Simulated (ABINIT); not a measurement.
**RuSi: band-structure run (part 4 of 4)**

Continued. System: RuSi (Pm-3m, 2 atoms in the cell). Method: Kohn-Sham DFT of a periodic cell, HLE16, unnamed-code NC PBE, no spin polarisation (ABINIT 10.8.3); cutoff 1360.57 eV, 9×9×9 k-mesh, Gaussian smearing of 0.136 eV. The structure derives from a Materials Project entry. The geometry was changed: volume scaled by 1.15.

Geometry of the input (Å; fractional positions):
```
3.0552  0.0000  0.0000
0.0000  3.0552  0.0000
0.0000  0.0000  3.0552
Ru 0.0000  0.0000  0.0000
Si 0.5000  0.5000  0.5000
```

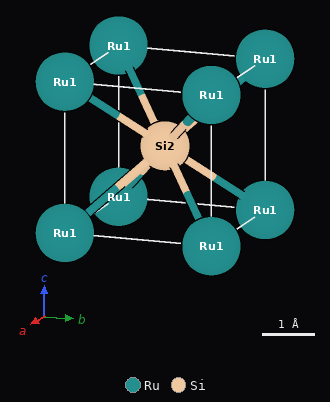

**Figure 1.** The structure as given in the input (ball-and-stick view of the cell of the calculation, seen slightly off an axis; atoms are numbered from 1 in the order of the input).

Output, continued:
```
 ------------------------------------------------
 Atom  Sphere_radius  Integrated_density
    1        2.00000         13.19610518
    2        2.00000          1.59048788
================================================================================

 ----iterations are completed or convergence reached----

 Mean square residual over all n,k,spin=   53.126E-14; max=  99.945E-14
 reduced coordinates (array xred) for    2 atoms
       0.000000000000      0.000000000000      0.000000000000
       0.500000000000      0.500000000000      0.500000000000

 cartesian coordinates (angstrom) at end:
    1      0.00000000000000     0.00000000000000     0.00000000000000
    2      1.52759636195000     1.52759636195000     1.52759636195000
 length scales=  1.000000000000  1.000000000000  1.000000000000 bohr
              =  0.529177210544  0.529177210544  0.529177210544 angstroms
 Eigenvalues (   eV  ) for nkpt=  53  k points:
 kpt#   1, nband= 18, wtk=  1.00000, kpt=  0.0000  0.0000  0.0000 (reduced coord)
 -63.09572  -32.77298  -32.77298  -32.77298   -0.96499    6.80459    6.80459    9.90922
   9.90922    9.90922   13.46987   13.46987   13.46987   19.51435   19.51435   20.58651
  28.90694   28.91673
 kpt#   2, nband= 18, wtk=  1.00000, kpt=  0.0000  0.0625  0.0000 (reduced coord)
 -63.09534  -32.77848  -32.77250  -32.77250   -0.89968    6.80411    6.82960    9.79370
   9.79370    9.91764   13.16455   13.63796   13.63796   19.39434   19.72441   20.86103
  28.01985   28.02153
 kpt#   3, nband= 18, wtk=  1.00000, kpt=  0.0000  0.1250  0.0000 (reduced coord)
 -63.09424  -32.79412  -32.77114  -32.77114   -0.70546    6.77460    6.90213    9.50575
   9.50575    9.94176   12.48365   14.08482   14.08482   19.06209   19.98553   21.83378
  26.73463   26.73609
 kpt#   4, nband= 18, wtk=  1.00000, kpt=  0.0000  0.1875  0.0000 (reduced coord)
 -63.09260  -32.81747  -32.76911  -32.76911   -0.38753    6.63374    7.01461    9.14877
   9.14877    9.97819   11.80436   14.71026   14.71026   18.58715   20.15079   23.30802
  25.40327   25.40327
 kpt#   5, nband= 18, wtk=  1.00000, kpt=  0.0000  0.2500  0.0000 (reduced coord)
 -63.09066  -32.84490  -32.76671  -32.76671    0.04504    6.27979    7.15397    8.79724
   8.79724   10.02172   11.37298   15.44404   15.44404   18.05387   20.29410   24.10154
  24.10154   24.90543
 kpt#   6, nband= 18, wtk=  1.00000, kpt=  0.0000  0.3125  0.0000 (reduced coord)
 -63.08872  -32.87224  -32.76432  -32.76432    0.57751    5.68744    7.30157    8.49415
   8.49415   10.06587   11.25370   16.24553   16.24553   17.54232   20.43222   22.86296
  22.86296   25.76777
 kpt#   7, nband= 18, wtk=  1.00000, kpt=  0.0000  0.3750  0.0000 (reduced coord)
 -63.08708  -32.89534  -32.76228  -32.76228    1.18214    4.94996    7.43409    8.26403
   8.26403   10.10379   11.34381   17.08206   17.08206   17.12096   20.55750   21.71569
  21.71569   25.22987
 kpt#   8, nband= 18, wtk=  1.00000, kpt=  0.0000  0.4375  0.0000 (reduced coord)
 -63.08598  -32.91073  -32.76092  -32.76092    1.78439    4.23117    7.52693    8.12102
   8.12102   10.12939   11.48365   16.84392   17.88236   17.88236   20.65119   20.72921
  20.72921   24.60724
 kpt#   9, nband= 18, wtk=  1.00000, kpt=  0.0000  0.5000  0.0000 (reduced coord)
 -63.08559  -32.91612  -32.76044  -32.76044    2.10691    3.86404    7.56042    8.07257
   8.07257   10.13843   11.54636   16.74728   18.31848   18.31848   20.23104   20.23104
  20.68730   24.36891
 kpt#  10, nband= 18, wtk=  1.00000, kpt=  0.0625  0.5000  0.0000 (reduced coord)
 -63.08521  -32.91545  -32.76574  -32.75998    2.12203    3.93663    7.59500    8.02831
   8.09561   10.07392   11.53807   16.54584   18.24438   18.26715   19.74321   20.39479
  21.13641   24.84747
 kpt#  11, nband= 18, wtk=  1.00000, kpt=  0.1250  0.5000  0.0000 (reduced coord)
 -63.08414  -32.91352  -32.78079  -32.75864    2.16510    4.15075    7.69236    7.90861
   8.16248    9.89764   11.51110   15.96367   18.03383   18.41477   18.72011   20.86657
  22.14478   25.69986
 kpt#  12, nband= 18, wtk=  1.00000, kpt=  0.1875  0.5000  0.0000 (reduced coord)
 -63.08253  -32.91062  -32.80327  -32.75665    2.22942    4.49554    7.74612    7.83172
   8.26628    9.65167   11.46007   15.20912   17.61799   17.71973   18.84995   21.59704
  23.36664   26.08522
 kpt#  13, nband= 18, wtk=  1.00000, kpt=  0.2500  0.5000  0.0000 (reduced coord)
 -63.08063  -32.90721  -32.82969  -32.75430    2.30478    4.95321    7.57873    7.97319
   8.39511    9.38430   11.38005   14.46052   16.61924   17.35015   19.47713   22.52333
  24.59649   25.71337
 kpt#  14, nband= 18, wtk=  1.00000, kpt=  0.3125  0.5000  0.0000 (reduced coord)
 -63.07873  -32.90380  -32.85601  -32.75194    2.37914    5.49906    7.43695    8.05297
   8.53184    9.13712   11.27611   13.80421   15.81134   16.98046   20.23182   23.57568
  25.05603   25.39240
 kpt#  15, nband= 18, wtk=  1.00000, kpt=  0.3750  0.5000  0.0000 (reduced coord)
 -63.07712  -32.90090  -32.87826  -32.74994    2.44098    6.10053    7.33713    7.99102
   8.65490    8.94079   11.17366   13.29272   15.23960   16.66582   21.06908   24.40197
  24.66243   25.12272
 kpt#  16, nband= 18, wtk=  1.00000, kpt=  0.4375  0.5000  0.0000 (reduced coord)
 -63.07605  -32.89896  -32.89308  -32.74861    2.48146    6.71430    7.28133    7.73044
   8.74130    8.81549   11.10613   12.96638   14.91026   16.45433   21.92519   23.93548
  24.31639   25.61171
 kpt#  17, nband= 18, wtk=  1.00000, kpt=  0.5000  0.5000  0.0000 (reduced coord)
 -63.07567  -32.89828  -32.89828  -32.74814    2.49548    7.26391    7.26391    7.30093
   8.77251    8.77251   11.08467   12.85398   14.80448   16.37974   22.46236   23.76709
  23.76709   26.03247
 kpt#  18, nband= 18, wtk=  1.00000, kpt=  0.4545  0.4545  0.0000 (reduced coord)
 -63.07607  -32.89599  -32.89576  -32.74864    2.47749    6.71972    7.25505    7.75195
   8.76374    8.79387   11.10696   12.96124   14.92336   16.45740   21.92133   23.88782
  24.38423   25.60708
 kpt#  19, nband= 18, wtk=  1.00000, kpt=  0.4091  0.4091  0.0000 (reduced coord)
 -63.07725  -32.88925  -32.88839  -32.75010    2.38911    6.21287    7.22855    8.05720
   8.74436    8.85655   11.17706   13.15855   15.35668   16.66102   21.15392   24.24330
  24.70266   25.34796
 kpt#  20, nband= 18, wtk=  1.00000, kpt=  0.3636  0.3636  0.0000 (reduced coord)
 -63.07910  -32.87845  -32.87677  -32.75240    2.15141    5.92937    7.18524    8.20724
   8.73192    8.95649   11.30258   13.26063   16.17156   16.89623   20.55847   23.81170
  24.81400   26.13840
 kpt#  21, nband= 18, wtk=  1.00000, kpt=  0.3182  0.3182  0.0000 (reduced coord)
 -63.08149  -32.86425  -32.86181  -32.75536    1.72864    5.95278    7.12787    8.24783
   8.74756    9.08691   11.49076   13.25585   16.99702   17.20999   20.28035   23.23935
  25.56243   25.87593
 kpt#  22, nband= 18, wtk=  1.00000, kpt=  0.2727  0.2727  0.0000 (reduced coord)
 -63.08422  -32.84763  -32.84473  -32.75874    1.18389    6.22227    7.06165    8.24078
   8.80973    9.23857   11.74381   13.20711   16.79050   18.11120   20.57140   23.19977
  24.43182   26.24233
 kpt#  23, nband= 18, wtk=  1.00000, kpt=  0.2273  0.2273  0.0000 (reduced coord)
 -63.08708  -32.82980  -32.82690  -32.76228    0.61203    6.58360    6.99337    8.28205
   8.93040    9.40005   12.05591   13.15998   16.25900   18.58593   21.62317   23.12535
  23.71944   25.20728
 kpt#  24, nband= 18, wtk=  1.00000, kpt=  0.1818  0.1818  0.0000 (reduced coord)
 -63.08982  -32.81222  -32.80976  -32.76568    0.08308    6.84093    6.92984    8.50895
   9.11248    9.55841   12.41139   13.14326   15.54290   18.85376   21.96424   23.10473
  23.99464   24.65468
 kpt#  25, nband= 18, wtk=  1.00000, kpt=  0.1364  0.1364  0.0000 (reduced coord)
 -63.09223  -32.79641  -32.79471  -32.76866   -0.36004    6.87651    6.90722    8.94706
   9.34637    9.70010   12.78231   13.17921   14.79348   19.10046   20.97638   22.69200
  24.80383   25.84283
 kpt#  26, nband= 18, wtk=  1.00000, kpt=  0.0909  0.0909  0.0000 (reduced coord)
 -63.09412  -32.78385  -32.78298  -32.77099   -0.69154    6.83688    6.87198    9.42913
   9.60253    9.81231   13.12449   13.27794   14.12645   19.32996   20.20086   21.59878
  26.45124   27.20267
 kpt#  27, nband= 18, wtk=  1.00000, kpt=  0.0455  0.0455  0.0000 (reduced coord)
 -63.09531  -32.77577  -32.77553  -32.77247   -0.89596    6.81270    6.82422    9.78229
   9.81986    9.88437   13.37578   13.40623   13.64831   19.47816   19.69321   20.84533
  27.95555   28.31775
 kpt#  28, nband= 18, wtk=  1.00000, kpt=  0.0000  0.0000  0.0000 (reduced coord)
 -63.09572  -32.77298  -32.77298  -32.77298   -0.96499    6.80459    6.80459    9.90922
   9.90922    9.90922   13.46987   13.46987   13.46987   19.51435   19.51435   20.58651
  28.90694   28.91673
 kpt#  29, nband= 18, wtk=  1.00000, kpt=  0.0357  0.0357  0.0357 (reduced coord)
 -63.09534  -32.77462  -32.77440  -32.77440   -0.90107    6.81774    6.81774    9.79335
   9.85429    9.85429   13.46711   13.46711   13.49029   19.58711   19.58711   20.81872
  28.21371   28.22058
 kpt#  30, nband= 18, wtk=  1.00000, kpt=  0.0714  0.0714  0.0714 (reduced coord)
 -63.09422  -32.77942  -32.77859  -32.77859   -0.71177    6.85593    6.85593    9.48791
   9.69396    9.69396   13.46187   13.46187   13.54071   19.81132   19.81132   21.46993
  26.79135   27.24717
 kpt#  31, nband= 18, wtk=  1.00000, kpt=  0.1071  0.1071  0.1071 (reduced coord)
 -63.09242  -32.78700  -32.78531  -32.78531   -0.40467    6.91367    6.91367    9.08772
   9.44486    9.44486   13.46218   13.46218   13.59593   20.19656   20.19656   22.38394
  25.23450   26.21981
 kpt#  32, nband= 18, wtk=  1.00000, kpt=  0.1429  0.1429  0.1429 (reduced coord)
 -63.09003  -32.79679  -32.79420  -32.79420    0.00688    6.97494    6.97494    8.69107
   9.14433    9.14433   13.47760   13.47760   13.62208   20.73591   20.73591   22.70629
  24.55055   25.17734
 kpt#  33, nband= 18, wtk=  1.00000, kpt=  0.1786  0.1786  0.1786 (reduced coord)
 -63.08717  -32.80812  -32.80477  -32.80477    0.50276    7.00002    7.00002    8.37998
   8.86273    8.86273   13.51463   13.51463   13.57049   21.35836   21.35836   21.52192
  24.21252   24.21257
 kpt#  34, nband= 18, wtk=  1.00000, kpt=  0.2143  0.2143  0.2143 (reduced coord)
 -63.08401  -32.82025  -32.81646  -32.81646    1.05558    6.91810    6.91810    8.22132
   8.70578    8.70578   13.37067   13.57423   13.57423   20.25586   21.69116   21.69116
  23.70786   23.70786
 kpt#  35, nband= 18, wtk=  1.00000, kpt=  0.2500  0.2500  0.2500 (reduced coord)
 -63.08068  -32.83251  -32.82867  -32.82867    1.63250    6.68461    6.68461    8.27059
   8.75118    8.75118   12.94315   13.65226   13.65226   19.25374   21.13609   21.13609
  24.26375   24.26375
 kpt#  36, nband= 18, wtk=  1.00000, kpt=  0.2857  0.2857  0.2857 (reduced coord)
 -63.07737  -32.84428  -32.84076  -32.84076    2.20231    6.34762    6.34762    8.56920
   8.97767    8.97767   12.25232   13.74119   13.74119   18.57949   20.18181   20.18181
  25.38835   25.38835
 kpt#  37, nband= 18, wtk=  1.00000, kpt=  0.3214  0.3214  0.3214 (reduced coord)
 -63.07423  -32.85505  -32.85215  -32.85215    2.74718    5.98372    5.98372    9.13406
   9.32640    9.32640   11.35267   13.83159   13.83159   18.17190   19.17265   19.17265
  26.72798   26.73301
 kpt#  38, nband= 18, wtk=  1.00000, kpt=  0.3571  0.3571  0.3571 (reduced coord)
 -63.07143  -32.86440  -32.86229  -32.86229    3.26995    5.64448    5.64448    9.75209
   9.75209    9.93522   10.36683   13.91294   13.91294   17.89581   18.19970   18.19970
  25.75018   28.17112
 kpt#  39, nband= 18, wtk=  1.00000, kpt=  0.3929  0.3929  0.3929 (reduced coord)
 -63.06909  -32.87200  -32.87070  -32.87070    3.78576    5.35952    5.35952    9.33345
  10.21579   10.21579   10.99106   13.97387   13.97387   17.31550   17.31550   17.59778
  24.11231   29.62132
 kpt#  40, nband= 18, wtk=  1.00000, kpt=  0.4286  0.4286  0.4286 (reduced coord)
 -63.06734  -32.87760  -32.87698  -32.87698    4.29848    5.14614    5.14614    8.41626
  10.66610   10.66610   12.15246   14.00333   14.00333   16.58083   16.58083   17.12665
  22.80660   30.92813
 kpt#  41, nband= 18, wtk=  1.00000, kpt=  0.4643  0.4643  0.4643 (reduced coord)
 -63.06625  -32.88103  -32.88087  -32.88087    4.75636    5.01452    5.01452    7.69294
  11.01903   11.01903   13.31821   13.99943   13.99943   16.07970   16.07970   16.41965
  21.99557   31.86227
 kpt#  42, nband= 18, wtk=  1.00000, kpt=  0.5000  0.5000  0.5000 (reduced coord)
 -63.06588  -32.88219  -32.88219  -32.88219    4.97009    4.97009    4.97009    7.38723
  11.15859   11.15859   13.98901   13.98901   13.98901   15.90000   15.90000   15.90000
  21.72977   32.20143
 kpt#  43, nband= 18, wtk=  1.00000, kpt=  0.4545  0.5000  0.4545 (reduced coord)
 -63.06628  -32.88284  -32.87991  -32.87974    4.73989    5.01571    5.02226    7.71501
  10.94453   11.07273   13.47287   13.55469   14.26294   15.89762   16.33761   16.38849
  22.01535   31.79124
 kpt#  44, nband= 18, wtk=  1.00000, kpt=  0.4091  0.5000  0.4091 (reduced coord)
 -63.06744  -32.88476  -32.87321  -32.87258    4.26306    5.15139    5.16846    8.48131
  10.46384   10.75791   12.67920   12.75835   14.91923   15.89145   16.96258   17.34722
  22.87441   30.46335
 kpt#  45, nband= 18, wtk=  1.00000, kpt=  0.3636  0.5000  0.3636 (reduced coord)
 -63.06927  -32.88780  -32.86251  -32.86128    3.76143    5.37248    5.37337    9.45179
   9.91462   10.15419   11.93583   12.15755   15.74736   15.88445   17.38767   18.44135
  24.24414   28.80972
 kpt#  46, nband= 18, wtk=  1.00000, kpt=  0.3182  0.5000  0.3182 (reduced coord)
 -63.07162  -32.89176  -32.84854  -32.84675    3.31222    5.55488    5.67473    9.38416
   9.46860   10.47467   11.22114   11.89326   15.88180   16.63809   17.64573   19.58699
  25.97888   27.06347
 kpt#  47, nband= 18, wtk=  1.00000, kpt=  0.2727  0.5000  0.2727 (reduced coord)
 -63.07431  -32.89633  -32.83228  -32.83016    2.93836    5.58052    6.04431    8.90648
   9.01251   10.32939   11.74262   11.81865   15.89127   17.52457   17.83734   20.72718
  25.32280   27.98812
 kpt#  48, nband= 18, wtk=  1.00000, kpt=  0.2273  0.5000  0.2273 (reduced coord)
 -63.07711  -32.90116  -32.81495  -32.81283    2.64407    5.34928    6.46498    8.49582
   8.94835    9.70211   11.64221   13.02904   15.92383   18.04703   18.34890   21.75959
  23.65804   27.01553
 kpt#  49, nband= 18, wtk=  1.00000, kpt=  0.1818  0.5000  0.1818 (reduced coord)
 -63.07981  -32.90586  -32.79798  -32.79618    2.42515    4.94233    6.91119    8.15825
   9.14639    9.18882   11.57450   14.28543   15.99437   18.34009   19.05552   22.11672
  22.44798   26.36110
 kpt#  50, nband= 18, wtk=  1.00000, kpt=  0.1364  0.5000  0.1364 (reduced coord)
 -63.08217  -32.91003  -32.78280  -32.78156    2.27282    4.51441    7.34629    7.89595
   8.69127    9.54136   11.53713   15.54131   16.12164   18.76319   19.60036   20.73933
  22.46018   26.27845
 kpt#  51, nband= 18, wtk=  1.00000, kpt=  0.0909  0.5000  0.0909 (reduced coord)
 -63.08402  -32.91331  -32.77080  -32.77016    2.17592    4.16454    7.70922    7.72132
   8.35265    9.86078   11.52890   16.32308   16.74848   19.32424   19.57180   19.96651
  21.88134   26.20981
 kpt#  52, nband= 18, wtk=  1.00000, kpt=  0.0455  0.5000  0.0455 (reduced coord)
 -63.08519  -32.91540  -32.76310  -32.76292    2.12339    3.94068    7.59756    7.97976
   8.14341   10.06843   11.53901   16.58531   17.80053   18.69314   19.92552   20.16802
  21.11837   24.91107
 kpt#  53, nband= 18, wtk=  1.00000, kpt=  0.0000  0.5000  0.0000 (reduced coord)
 -63.08559  -32.91612  -32.76044  -32.76044    2.10691    3.86404    7.56042    8.07257
   8.07257   10.13843   11.54636   16.74728   18.31848   18.31848   20.23104   20.23104
  20.68730   24.36891

== END DATASET(S) ==============================================================
================================================================================

 -outvars: echo values of variables after computation  --------
            acell      1.0000000000E+00  1.0000000000E+00  1.0000000000E+00 Bohr
           etotal1    -1.0986588288E+02
            fcart1    -0.0000000000E+00 -0.0000000000E+00 -0.0000000000E+00
                      -0.0000000000E+00 -0.0000000000E+00 -0.0000000000E+00
            rprim      5.7734775100E+00  0.0000000000E+00  0.0000000000E+00
                       0.0000000000E+00  5.7734775100E+00  0.0000000000E+00
                       0.0000000000E+00  0.0000000000E+00  5.7734775100E+00
           strten1     2.2050469715E-03  2.2050469715E-03  2.2050469715E-03
                       0.0000000000E+00  0.0000000000E+00  0.0000000000E+00
           xangst      0.0000000000E+00  0.0000000000E+00  0.0000000000E+00
                       1.5275963619E+00  1.5275963619E+00  1.5275963619E+00
             xred      0.0000000000E+00  0.0000000000E+00  0.0000000000E+00
                       5.0000000000E-01  5.0000000000E-01  5.0000000000E-01
 Calculation completed.
```

Summary:

| quantity | value |
| --- | --- |
| outcome | converged |
| space group (tolerance 0.01 Å) | Pm-3m (221) |
| electrons treated | 20 |
| free energy | −2989.6030 eV |
| Fermi energy | 10.833 eV |
| gap on the k-point mesh | none (metallic) |
| pressure | −64.87 GPa |
| largest force (length of the vector) | under 0.001 eV/Å |

Notes:

The cell is under a tension of 65 GPa at this level, so it is not at its volume of zero pressure.

Hardware used: one thread of Intel Xeon 6975P-C (Granite Rapids). The host was shared with other jobs.
